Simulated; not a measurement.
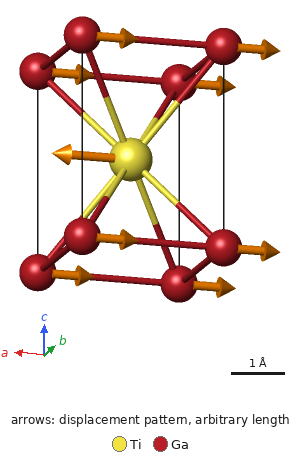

One vibrational mode of a crystal of TiGa at the zone centre. Displacements are drawn as orange arrows; their common scale and sign are arbitrary. Style: ball-and-stick. Shown: the cell of the calculation, from a free direction.

Computed with DFT PBE, scalar-relativistic, plane waves, PAW. (plane-wave cutoff 420 eV; k-point mesh 20 × 20 × 14; occupations fermi dirac; smearing width 0.15 eV; no spin polarisation)

The frequencies depend somewhat on the k-mesh and the smearing.

Give the symmetry, activity and frequency of this mode.

This is the E_u mode (doubly degenerate; one member of the set is drawn) at 188 cm⁻¹, the lowest optical level, infrared-active by symmetry. The Ti sublattice moves against the Ga sublattice, along a; the kinetic energy is shared as Ti 59 %, Ga 41 %. The crystal is a metal, so free carriers screen the infrared response.

The PBE phonon run behind this needed 5.5 min on one thread of AMD EPYC (Zen 3), with a peak memory of 1.8 GiB. The host was shared, so the time is rough. The program was a development build.
